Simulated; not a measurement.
System: substitution (removed Hf, added Si) in HfO₂.

The given structure:
```xyz
6
Lattice="4.8301 0.0000 0.0000 0.0000 4.8301 0.0000 0.0000 0.0000 3.2097" Properties=species:S:1:pos:R:3 pbc="T T T"
Hf    0.0000    0.0000    0.0000
Hf    2.4150    2.4150    1.6049
O     0.9419    3.8882    1.6049
O     1.4732    1.4732    0.0000
O     3.3569    3.3569    0.0000
O     3.8882    0.9419    1.6049
```

How it was computed, with an electronic-structure code: charge states of a point defect in a periodic supercell, each relaxed, energies over the elements' standard states with the Fermi level at the host's valence band top, point-charge and potential alignment terms added, no band filling term, levels over that top; plane waves with PAW datasets; energies extrapolated to zero smearing. Level: PBEsol, allowed.

host atoms in supercell 24; wave cutoff 420 eV; k mesh 2×2×2; occupations Gaussian; smearing width 0.01 eV; k shift (0, 0, 0) (mesh steps); start displacement 0.05 Å; defect kind substitution; removed element Hf; added element Si; defect place (0, 0, 0) (fraction of the host cell vector); host gap 3.894 eV; static dielectric xx yy zz (27.31, 27.31, 31.24).

Describe the result: the formation energy of each charge state against the Fermi level.

The stable charge changes at 0.00 eV (+1/0) and 3.79 eV (0/−1) above the valence band top. Of the charges run, the lowest is +1 at the valence band top, 0 at mid-gap and −1 at the conduction band bottom, 3.89 eV higher. With the Fermi level at mid-gap the formation energy is 4.0 eV against the elements' standard states.

```
charge  formation energy with the Fermi level at the valence band top (eV)
    +1                                                                4.03
     0                                                                4.03
    -1                                                                7.82
```

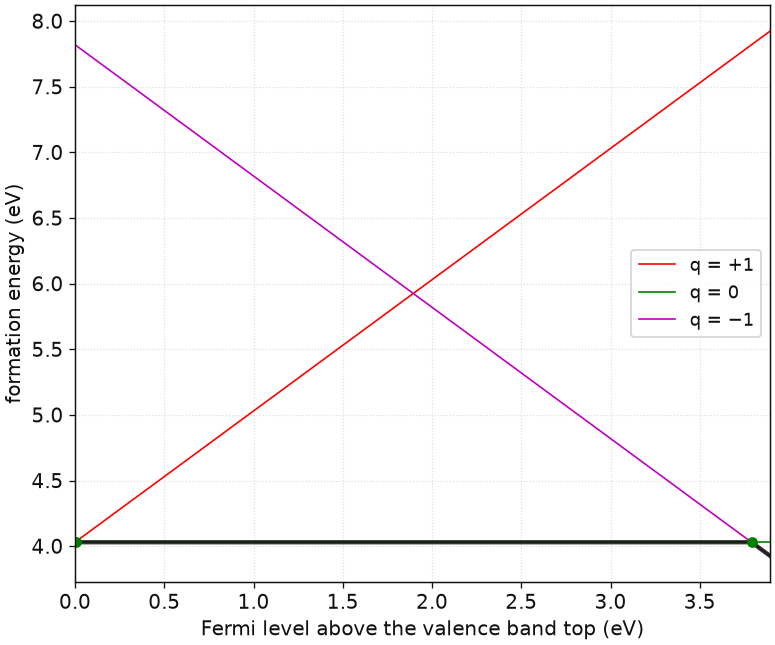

The thick line follows the lowest charge state; the axis spans the host's computed gap.

Caveats: bands overlap; charged cell in a neutralising background; coarse k mesh; fractional moment from partly filled bands; narrow smearing for a metal; potential alignment in doubt; random start near the defect, other minima possible; small supercell; starting moments lost.

Wall times with 24 atoms in the input: PBEsol single point, 3.3 s; PBEsol relaxation (3 runs), 29 to 53 s each. They ran on 4 threads of AMD EPYC 9R45 (Zen 5). Launch command: `dft run input.yaml --threads 4 --pin off --max-ram 10240MiB --backend cpu --events-out ev --progress --plain --runs-dir out`. The times give a sense of scale, and aren't a controlled comparison. The machines were shared, and the program was a development build.
